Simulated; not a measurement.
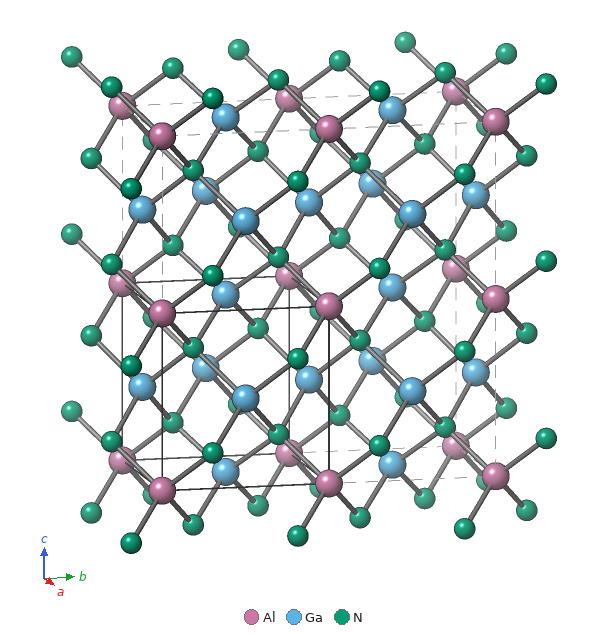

A ball-and-stick rendering, viewed slightly off an axis. A 1×2×2 array of cells is drawn; the conventional unit cell has the solid edges. A few atoms beyond the faces are included.

AlGa$_{3}$N$_{4}$, space group P-42m (No. 111), a = 4.35 Å, b = 4.35 Å, c = 4.58 Å, α = 90.00°, β = 90.00°, γ = 90.00°.

Electronic-structure method: DFT r2SCAN, scalar-relativistic, plane waves, PAW. Parameters: a kinetic-energy cutoff of 500 eV, 6×6×6 k-mesh, Gaussian smearing of 0.05 eV, no spin polarisation.

How large a gap does the method give, if there is one?

A semiconductor at this level, with a gap of 2.91 eV on the k-mesh (the true edges may lie between mesh points, so the gap can be somewhat smaller).

Under what pressure is the structure?

The computed pressure is 5.3 GPa (compressed: it would expand). The stress isn't hydrostatic: its largest component is 7.8 GPa in size.

It derives from a structure listed in the Materials Project. The cell was then strained or its atoms displaced on purpose. It was run through an electronic-structure code as a DFT input.

At this level of theory the run's own cell isn't at rest (compressed, at 5 GPa), so its distances can differ from those at equilibrium, the more so the softer the solid.

The r2SCAN single point behind this (8 atoms in its input) took 13 s (wall time) on 2 threads of Arm Neoverse V2, with a peak memory of 0.51 GiB. The command was `dft run input.yaml --threads 2 --pin off --max-ram 5120MiB --backend cpu --events-out ev --progress --plain --runs-dir out`. The host was shared, and the program was a development build.
